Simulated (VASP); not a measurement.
**Energy of AlCu3 along an even scaling of the cell**

System: AlCu3 (4 atoms in the cell).
Method: Kohn-Sham DFT of a periodic cell, PBE, VASP PAW PBE potentials, recommended, no spin polarisation (VASP 6.6.1).

The 7 runs differ only in the geometry, by an even scaling of the cell at fixed fractional positions. The structure derives from a Materials Project entry.

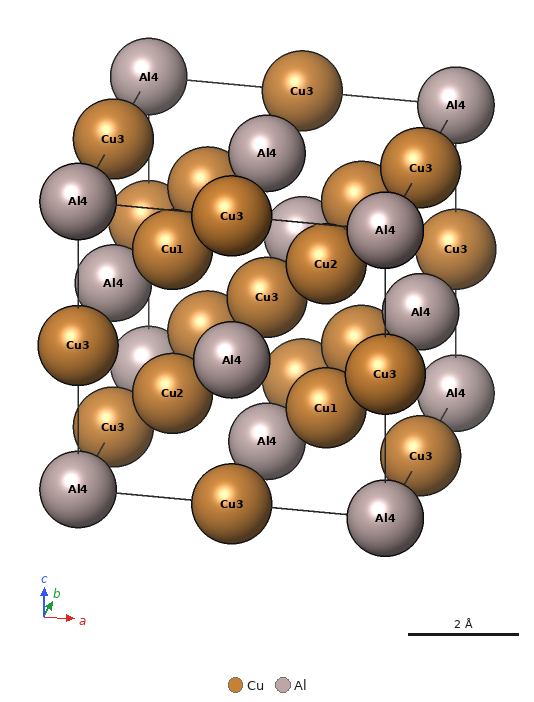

Figure 1. The structure of run 4 (spheres-only view of the cell 4 times as large as that of the calculation, set on its symmetry axes, seen at an oblique angle; atoms are numbered from 1 in the order of the input).

### INCAR of run 4
```
ALGO = Normal
EDIFF = 1E-7
ENCUT = 520
GGA = PE
ISIF = 2
ISMEAR = -1
LASPH = True
LCHARG = False
LREAL = False
LWAVE = False
NBANDS = 26
NELM = 80
PREC = Accurate
SIGMA = 0.05
```

### KPOINTS of run 4
```
k-points
0
Gamma
  8 8 8
```

### POSCAR of run 4
```
AlCu3
1.0
    0.0000000000      2.8880109880      2.8880109880
    2.8880109880      0.0000000000      2.8880109880
    2.8880109880      2.8880109880      0.0000000000
Cu Al
3 1
Direct
    0.7500000000      0.7500000000      0.7500000000
    0.2500000000      0.2500000000      0.2500000000
    0.5000000000      0.5000000000      0.5000000000
    0.0000000000      0.0000000000      0.0000000000
```

Command:
```bash
cat potpaw_PBE.64/Cu/POTCAR potpaw_PBE.64/Al/POTCAR > POTCAR
mpirun -np 1 vasp_std > vasp.out
```

Run 6 has the same physical settings and fractional positions; its lattice vectors (Å) are:
```
   0.000000    2.926015    2.926015
   2.926015    0.000000    2.926015
   2.926015    2.926015    0.000000
```

### Results, with one run withheld

| run | volume per atom (Å³) | free energy per atom, from the lowest run given (meV) | pressure (GPa) |
| --- | --- | --- | --- |
| 1 | 11.321 | 61.67 | 17.80 |
| 2 | 11.562 | 38.29 | 13.59 |
| 3 | 11.803 | 20.93 | 9.78 |
| 4 | 12.044 | 8.94 | 6.42 |
| 5 | 12.285 | 1.79 | 3.59 |
| 6 | 12.526 | ? | ? |
| 7 | 12.767 | 0.00 | −1.96 |

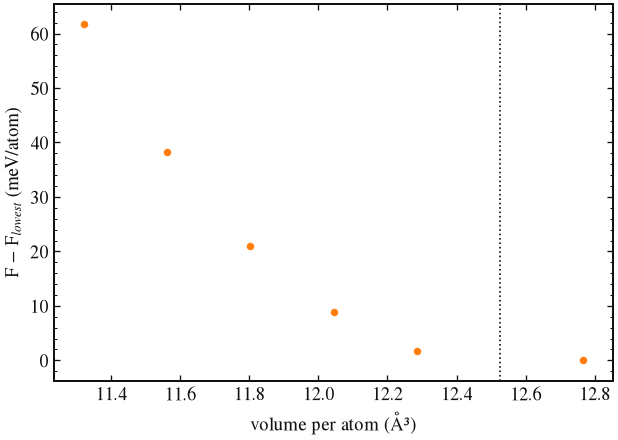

Figure 2. Free energy per atom of the runs given; the dotted line marks run 6.

Fit the runs given and predict run 6.

A cubic polynomial in V^(−2/3) (the Birch–Murnaghan form), fitted to the 6 runs given, misses them by at most 0.01 meV per atom. With x = V^(−2/3) − 0.19134 Å⁻², it reads F = 13.115 + 4448.3 x + 3.5115e+05 x² + 6.1599e+05 x³ (meV per atom). At run 6 it gives −1.04 meV per atom, and the run itself gives −1.04. The slope of the fit gives a pressure −dF/dV of 0.55 GPa there, and the run prints 0.51 GPa. The fit has its minimum at 12.578 Å³ per atom, where V d²F/dV² gives 131 GPa: the bulk modulus at this level, since symmetry fixes the shape and the positions.

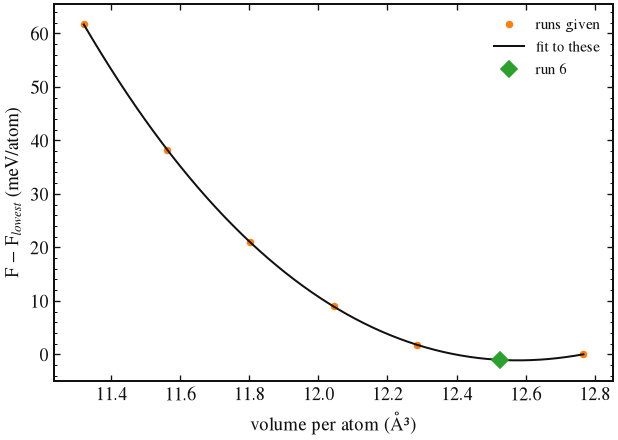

Figure 3. The fit and the withheld run.

### OSZICAR and lines of OUTCAR (run 6)
```
N       E                     dE             d eps       ncg     rms          rms(c)
DAV:   1     0.248855216431E+03    0.24886E+03   -0.15730E+04  1588   0.213E+03
DAV:   2    -0.826550855039E+00   -0.24968E+03   -0.23814E+03  1508   0.349E+02
DAV:   3    -0.190747064145E+02   -0.18248E+02   -0.17172E+02  1774   0.133E+02
DAV:   4    -0.194870944081E+02   -0.41239E+00   -0.41125E+00  2194   0.227E+01
DAV:   5    -0.194951553061E+02   -0.80609E-02   -0.80600E-02  2348   0.243E+00    0.162E+01
DAV:   6    -0.183280024966E+02    0.11672E+01   -0.40476E+01  1794   0.151E+02    0.106E+01
DAV:   7    -0.156448613066E+02    0.26831E+01   -0.96579E+00  1842   0.718E+01    0.885E-01
DAV:   8    -0.156401524487E+02    0.47089E-02   -0.42875E-01  2148   0.105E+01    0.129E+00
DAV:   9    -0.156162150629E+02    0.23937E-01   -0.50241E-02  1922   0.930E+00    0.562E-01
DAV:  10    -0.156114599007E+02    0.47552E-02   -0.19223E-02  1866   0.524E+00    0.687E-02
DAV:  11    -0.156117291634E+02   -0.26926E-03   -0.35317E-03  1866   0.593E-01    0.317E-02
DAV:  12    -0.156117439053E+02   -0.14742E-04   -0.17355E-04  1768   0.280E-01    0.271E-02
DAV:  13    -0.156117332187E+02    0.10687E-04   -0.79499E-05  1840   0.225E-01    0.120E-02
DAV:  14    -0.156117306504E+02    0.25683E-05   -0.60588E-06  2204   0.690E-02    0.598E-03
DAV:  15    -0.156117305258E+02    0.12456E-06   -0.45389E-07  1536   0.114E-02    0.490E-03
DAV:  16    -0.156117299834E+02    0.54240E-06   -0.14153E-06  1808   0.290E-02    0.853E-04
DAV:  17    -0.156117300502E+02   -0.66733E-07   -0.11309E-07   836   0.850E-03
   1 F= -.15611730E+02 E0= -.15609820E+02  d E =-.382047E-02
[... from OUTCAR:]
  free energy    TOTEN  =       -15.61173005 eV
  energy without entropy =      -15.60790958  energy(sigma->0) =      -15.60981981
 E-fermi :   8.1825     XC(G=0): -12.1202     alpha+bet :-14.3923
  free  energy   TOTEN  =       -15.6117300502 eV
  energy  without entropy=      -15.6079095769  energy(sigma->0) =      -15.60981981
```

Wall-clock times with 4 atoms in the input: PBE equation of state (6 runs), 16 to 21 s each; PBE single point, 21 s. They ran on one MPI rank of Intel Xeon 6975P-C (Granite Rapids). This isn't a like-for-like benchmark. The hosts were shared, so the times are rough.
